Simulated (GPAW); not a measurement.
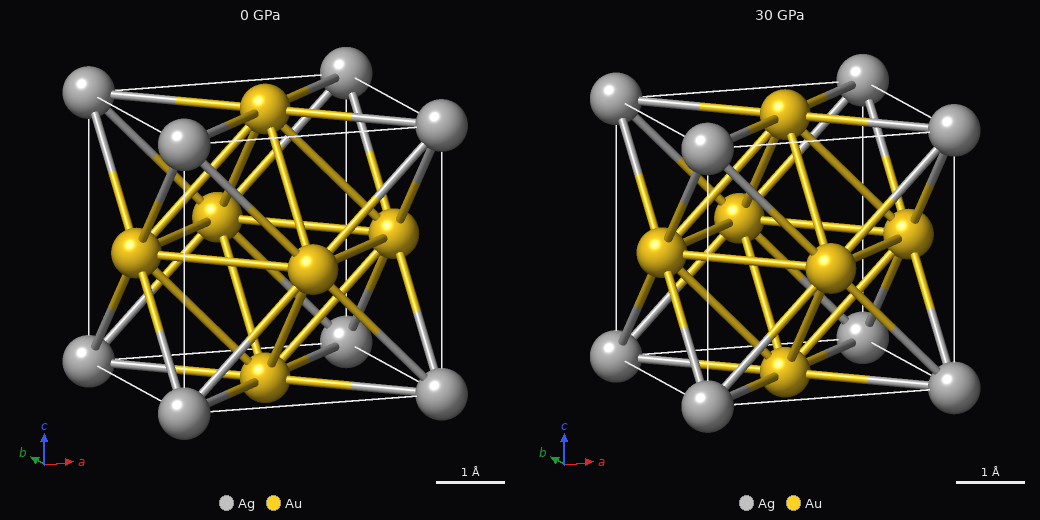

AgAu₃, Cu₃Au (L1₂) type, space group Pm-3m (No. 221), relaxed (cell and atoms) under a series of hydrostatic pressures; the conventional cell is drawn at the lowest and the highest, to one scale (sticks follow a distance rule). The start was a structure listed in the Materials Project. It needn't be the stable form of this composition.

Alike in all runs: GPAW 26.7.0; functional PBEsol; potentials PAW data sets generated in the run's folder for this functional; cutoff 600 eV; k mesh 6 × 6 × 6 on the run's cell of 4 atoms; occupations fermi-dirac, width 0.05 eV; no spin polarisation; no spin-orbit coupling.

| pressure (GPa) | volume (Å³/atom) | a (Å) |
| --- | --- | --- |
| 0.2 | 17.076 | 4.088 |
| 2.0 | 16.890 | 4.073 |
| 4.9 | 16.615 | 4.051 |
| 10.0 | ? | ? |
| 20.0 | 15.548 | 3.962 |
| 29.9 | 15.028 | 3.917 |

**What equation of state do the given rows imply, and what volume does it predict for the missing row?**

The fit gives V0 = 17.09 Å³/atom, B0 = 160 GPa and B0′ = 5.8, which puts the volume at 10.0 GPa at 16.20 Å³/atom. The run gave volume 16.203 Å³/atom; a 4.017 Å.

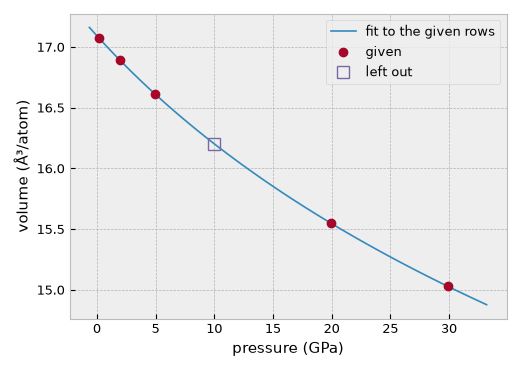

Volume against pressure, with the fit. The structure was kept in its own symmetry, so a change to another phase within this range wouldn't be seen.

Caveat: later steps reuse the first step's grids; spin-orbit coupling is left out, which matters for Au, if less for volumes and forces than for levels.

Timing: 6 timed runs behind this (PBEsol cell relaxation; inputs of 4 atoms) took 2.1 to 3.4 min of wall time each (median 3 min), on one thread of Arm Neoverse V1. The hosts were shared with other jobs.
